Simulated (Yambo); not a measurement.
System: rocksalt SnTe, space group Fm-3m (No. 225), 2 atoms in the primitive cell, cell squeezed; cubic a = 6.217 Å. Starting point: PBE, PseudoDojo 0.4.1 SR PBE standard, no spin polarisation, no spin-orbit coupling, 4×4×4 k mesh, 1088 eV cutoff, fixed occupations (Yambo 5.3.0). Many-body step: G0W0 with frequency dependence of W plasmon pole, bands in the response 115, bands in the self-energy 115, cutoff of the response matrix 6 Ry and cutoff of exchange and Vxc 80 Ry.

In PBE the smallest gap over these k points is 0.22 eV, with direct gaps of 0.23 eV at L and 5.72 eV at Γ.

What does G0W0 give?

Answer. Over the k points that were corrected, the smallest gap goes from 0.22 eV in PBE (direct at L) to 0.13 eV in G0W0 (direct at L), a change of −0.09 eV. Counted from the valence top, the lowest empty level moves by −0.09 eV at L and −0.10 eV at Γ: a spread of 0.01 eV on a mean of −0.10 eV, so one scissor shift describes this level well. Only two empty levels a point were corrected, so a higher one could drop under them. The top filled level also moves against the valence top, by −0.39 eV at Γ. The quasiparticle weight (renormalisation factor) lies between 0.77 and 0.79 for the top filled and first empty levels.

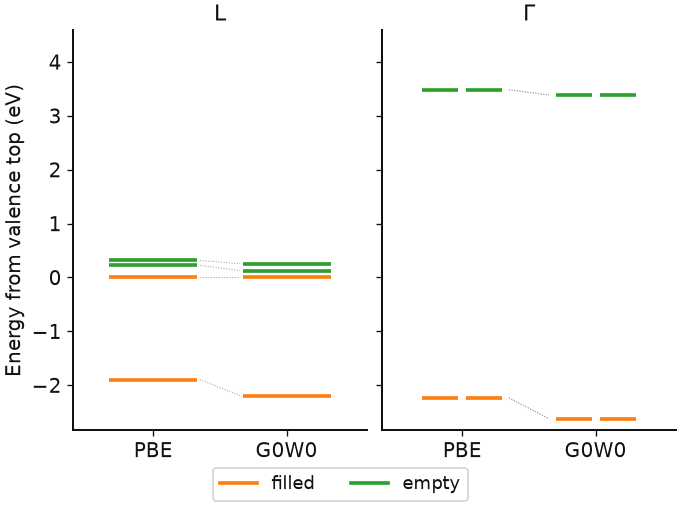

Levels at L and Γ in PBE and in G0W0, each set counted from its own valence top. Only the states that were corrected are drawn, so degenerate partners can be missing.

```
k point  PBE direct gap (eV)  G0W0 direct gap (eV)
      L                 0.23                  0.13
      Γ                 5.72                  6.01
```

The k mesh is coarse (spacing up to 0.44 Å⁻¹), so the values aren't converged. The potentials hold a filled d shell without the s and p states of that shell, which can shift GW gaps by tenths of an eV, either way. Spin-orbit coupling is left out, which matters for Te and Sn. Bands, cutoffs and mesh are finite, so these values aren't at the basis limit.

Time and hardware: a run of the Yambo calculation behind this (2 atoms in its input) needed 3.8 min of wall time on one thread of Arm Neoverse V1. The host was shared with other jobs. The ground-state run before it isn't counted.
